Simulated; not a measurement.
## Two runs on AlNi

System: AlNi (I4/mmm, 4 atoms in the cell).
Method of run A: DFT PBE, scalar-relativistic, plane waves, PAW, no spin polarisation.

The structure derives from an entry of the Crystallography Open Database. Text and figures count atoms from 1; the logs count them from 0 in places.

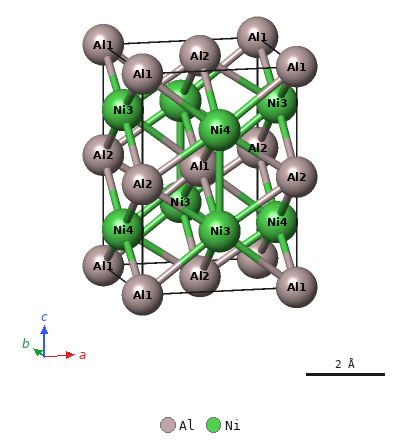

The structure as given in the input (ball-and-stick view of the cell 2 times as large as that of the calculation, set on its symmetry axes, seen slightly off an axis; atoms are numbered from 1 in the order of the input).

### Input file, run A
```yaml
crystal:
  lattice:
    - [-2.893083528, 0.0, -2.893083528]
    - [0.0, -2.893083528, -2.893083528]
    - [-2.893083528, -2.893083528, 0.0]
  atoms:
    - { symbol: Al, position: [0.0, 0.0, 0.0] }
    - { symbol: Al, position: [0.5, 0.5, 0.5] }
    - { symbol: Ni, position: [0.2292608822, 0.2292608822, 0.2707391178] }
    - { symbol: Ni, position: [0.7707391178, 0.7707391178, 0.7292608822] }
basis:
  ecutwfc: 420
kpoints:
  mp_grid: { grid: [18, 18, 18] }
hamiltonian:
  xc: pbe
scf:
  occupations: { method: gaussian, width: 0.15 }
output:
  forces: true
  stress: true
  eigenvalues: true
```

Command:
```bash
dft run input.yaml --threads 2 --pin off --max-ram 5120MiB --backend cpu --events-out ev --progress --plain --runs-dir out
```

Hardware: 2 threads of Arm Neoverse V2, 24 GiB of memory available, shared host.

### Output, shortened to warnings, some set-up lines, iterations and results (run A)
```
Basis set: ecut = 420 eV, 941 PW (Γ), exchange–correlation on 60×60×60 points (8 copies of the dense FFT grid, shifted against one another)
Symmetry: 16 space group operations
k-points: 480 of 5832
Initial density: superposition of atomic densities (neutral atoms: chi_scale 0, normalization atom), corrected by the library's trained network
[...]
SCF iter   1: F=—  HF=-12756.983089 eV  |F-HF|=—  |Δ(HF+E_count)|=         —  Δρ=1.69e-3  dr2=7.81e-4  ethr=1.77e-3  ⟨swp⟩=5.2  Hψ=53578  notcnv=0
SCF iter   2: F=—  HF=-12756.982923 eV  |F-HF|=—  |Δ(HF+E_count)|=   1.66e-4  Δρ=8.71e-4  dr2=2.23e-4  ethr=1.86e-6  ⟨swp⟩=2.1  Hψ=22645  notcnv=0
SCF iter   3: F=—  HF=-12756.982981 eV  |F-HF|=—  |Δ(HF+E_count)|=   5.83e-5  Δρ=1.53e-4  dr2=6.69e-6  ethr=5.30e-7  ⟨swp⟩=2.0  Hψ=17274  notcnv=0
SCF iter   4: F=—  HF=-12756.982958 eV  |F-HF|=—  |Δ(HF+E_count)|=   2.28e-5  Δρ=4.60e-5  dr2=1.01e-6  ethr=1.59e-8  ⟨swp⟩=2.3  Hψ=19393  notcnv=0
SCF iter   5: F=—  HF=-12756.982958 eV  |F-HF|=—  |Δ(HF+E_count)|=   1.55e-7  Δρ=5.07e-5  dr2=7.26e-7  ethr=2.41e-9  ⟨swp⟩=2.3  Hψ=20711  notcnv=0
SCF iter   6: F=-12756.982958 eV  HF=-12756.982958 eV  |F-HF|=2.79e-8  |Δ(HF+E_count)|=   1.06e-7  Δρ=8.01e-6  dr2=2.01e-8  ethr=2.38e-10  ⟨swp⟩=4.2  Hψ=52229  notcnv=0
SCF 1 converged in 6 iterations: F = -12756.982958 eV  dr2 = 2.01e-8
SCF converged after 6 iterations
Free energy (F): -12756.982958 eV
Harris-Foulkes:  -12756.982958 eV  (|F-HF|=2.79e-8)
Internal energy: -12756.964585 eV  (E = F + TS)
E sigma→0 (E₀):  -12756.973772 eV
Entropy (-TS):   -0.018373 eV (-4.593 meV/atom)
Fermi energy:    13.760221 eV
--- Per-component energies (eV) ---
  E_band       = -680.382325
  E_kinetic    = 621.628738
  E_local      = -8955.857656  (includes V_loc(G=0)·N_el)
  E_nonlocal   = 1295.517735
  E_hartree    = 3854.691490
  E_xc         = -252.308585
  E_vxc        = -280.927622  (∫ρ·V_xc dr)
  E_paw        = -4200.744669  (= ΣΔE_a)
  E_vpaw       = -1070.113517  (= ΣTr[D̂ρ^β])
  E_aug_tail   = 0.000897  (compensation charges beyond the density's cutoff)
  E_ewald      = -5119.892536
  E_smearing   = -0.018373  (= −TS)
  E_closure    = 0.000000  (closes the sum)
  Σ components = -12756.982958   (vs F -12756.982958, Δ=0.00e0)
--- Forces (eV/Å), atoms counted from 1 ---
  atom   1  Al     0.00000000     0.00000000    -0.00000000
  atom   2  Al     0.00000000    -0.00000000    -0.00000000
  atom   3  Ni    -0.00000000     0.00000000    -0.77536321
  atom   4  Ni    -0.00000000     0.00000000     0.77536321
  max |Σ_I F_I| component: 4.44e-16 eV/Å
--- Stress (GPa, compression-positive) ---
        0.868977       0.000000      -0.000000
        0.000000       0.868977       0.000000
       -0.000000       0.000000       2.464642
  P = ⅓ Tr σ = 1.4009 GPa (14.009 kbar)
```

For run B the input was changed thus:
```diff
+  hubbard: { sites: [{ species: Ni, l: d, u_eff: 4.0 }], double_counting: fll }
```

How does run B compare with run A?

The total energies belong to different models, so their difference says nothing on which is more stable or more accurate. The pressure goes from 1.40 to 0.41 GPa. The largest force goes from 0.775 to 0.743 eV/Å. The SCF takes 9 iterations against 6. On the same kind of shared host run B took about 1.8 times as long. The two runs start from different initial densities, which also moves the count.

### Output, shortened to warnings, some set-up lines, iterations and results (run B)
```
Basis set: ecut = 420 eV, 941 PW (Γ), exchange–correlation on 60×60×60 points (8 copies of the dense FFT grid, shifted against one another)
Symmetry: 16 space group operations
k-points: 480 of 5832
Initial density: superposition of atomic densities (chi_scale 0.1, normalization cell, long waves kept (reshape's long-wave potential 0.00 eV rms))
[...]
SCF iter   1: F=—  HF=-12754.660776 eV  |F-HF|=—  |Δ(HF+E_count)|=         —  Δρ=1.59e-1  dr2=9.95e0  ethr=3.10e-3  ⟨swp⟩=5.0  Hψ=49846  notcnv=0
SCF iter   2: F=—  HF=-12754.534198 eV  |F-HF|=—  |Δ(HF+E_count)|=   1.27e-1  Δρ=1.20e-1  dr2=3.32e0  ethr=3.10e-3  ⟨swp⟩=3.6  Hψ=31083  notcnv=0  defer=293
SCF iter   3: F=—  HF=-12753.770589 eV  |F-HF|=—  |Δ(HF+E_count)|=   7.64e-1  Δρ=4.74e-2  dr2=1.34e0  ethr=3.10e-3  ⟨swp⟩=2.5  Hψ=27969  notcnv=0  defer=254
SCF iter   4: F=—  HF=-12753.497615 eV  |F-HF|=—  |Δ(HF+E_count)|=   2.73e-1  Δρ=1.30e-2  dr2=7.91e-2  ethr=3.10e-3  ⟨swp⟩=2.3  Hψ=18830  notcnv=0  defer=265
SCF iter   5: F=—  HF=-12753.473810 eV  |F-HF|=—  |Δ(HF+E_count)|=   2.38e-2  Δρ=4.84e-3  dr2=1.40e-2  ethr=1.88e-4  ⟨swp⟩=2.3  Hψ=18473  notcnv=0  defer=267
SCF iter   6: F=—  HF=-12753.465228 eV  |F-HF|=—  |Δ(HF+E_count)|=   8.58e-3  Δρ=1.85e-3  dr2=1.62e-3  ethr=3.33e-5  ⟨swp⟩=2.0  Hψ=18466  notcnv=0  defer=267
SCF iter   7: F=—  HF=-12753.464915 eV  |F-HF|=—  |Δ(HF+E_count)|=   3.13e-4  Δρ=1.64e-4  dr2=1.07e-5  ethr=3.85e-6  ⟨swp⟩=2.2  Hψ=14881  notcnv=0  defer=267
SCF iter   8: F=—  HF=-12753.464909 eV  |F-HF|=—  |Δ(HF+E_count)|=   6.55e-6  Δρ=6.47e-5  dr2=1.84e-6  ethr=2.55e-8  ⟨swp⟩=2.1  Hψ=18320  notcnv=0  defer=267
SCF iter   9: F=-12753.464909 eV  HF=-12753.464909 eV  |F-HF|=2.87e-9  |Δ(HF+E_count)|=   3.01e-7  Δρ=3.94e-6  dr2=4.44e-9  ethr=2.38e-10  ⟨swp⟩=5.9  Hψ=59004  notcnv=0
SCF 1 converged in 9 iterations: F = -12753.464909 eV  dr2 = 4.44e-9
SCF converged after 9 iterations
Free energy (F): -12753.464909 eV
Harris-Foulkes:  -12753.464909 eV  (|F-HF|=2.87e-9)
Internal energy: -12753.450326 eV  (E = F + TS)
E sigma→0 (E₀):  -12753.457617 eV
Entropy (-TS):   -0.014582 eV (-3.646 meV/atom)
Fermi energy:    13.426059 eV
--- Per-component energies (eV) ---
  E_band       = -679.662069
  E_kinetic    = 626.242752
  E_local      = -9001.080186  (includes V_loc(G=0)·N_el)
  E_nonlocal   = 1307.595294
  E_hartree    = 3892.626036
  E_xc         = -251.773302
  E_vxc        = -280.230847  (∫ρ·V_xc dr)
  E_hubbard    = 3.321662  (on-site DFT+U / exact-exchange correction)
  E_vhub       = -29.700949  (the Hubbard potential's part of the band-sum identity)
  E_paw        = -4210.490949  (= ΣΔE_a)
  E_vpaw       = -1087.742739  (= ΣTr[D̂ρ^β])
  E_aug_tail   = 0.000903  (compensation charges beyond the density's cutoff)
  E_ewald      = -5119.892536
  E_smearing   = -0.014582  (= −TS)
  E_closure    = 0.000000  (closes the sum)
  Σ components = -12753.464909   (vs F -12753.464909, Δ=0.00e0)
--- Forces (eV/Å), atoms counted from 1 ---
  atom   1  Al     0.00000000     0.00000000     0.00000000
  atom   2  Al     0.00000000    -0.00000000     0.00000000
  atom   3  Ni     0.00000000     0.00000000    -0.74326134
  atom   4  Ni     0.00000000     0.00000000     0.74326134
  max |Σ_I F_I| component: 1.11e-16 eV/Å
--- Stress (GPa, compression-positive) ---
       -0.102694       0.000000      -0.000000
        0.000000      -0.102694       0.000000
        0.000000       0.000000       1.439900
  P = ⅓ Tr σ = 0.4115 GPa (4.115 kbar)
Occupation matrices written to [file]
```

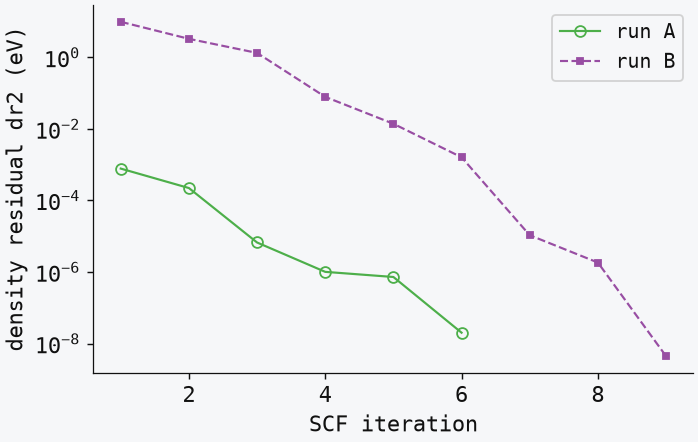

Convergence of the two runs: density residual dr2 against the SCF iteration. Run A takes 6 iterations in all, and run B takes 9.

### The two runs side by side

| quantity | run A | run B |
| --- | --- | --- |
| outcome | converged | converged |
| free energy per atom (eV) | −3189.2457 | −3188.3662 |
| energy per atom, smearing taken to zero (eV) | −3189.2434 | −3188.3644 |
| gap on the mesh (eV) | 0.00 | 0.00 |
| pressure (GPa) | 1.40 | 0.41 |
| largest force (eV/Å) | 0.775 | 0.743 |
| SCF iterations | 6 | 9 |
| irreducible k-points | 480 | 480 |
| plane waves at Γ | 941 | 941 |
| wall time (shared host) | 10 s | 19 s |

For both runs: The run has no spin polarisation, so a magnetic state may lie lower.
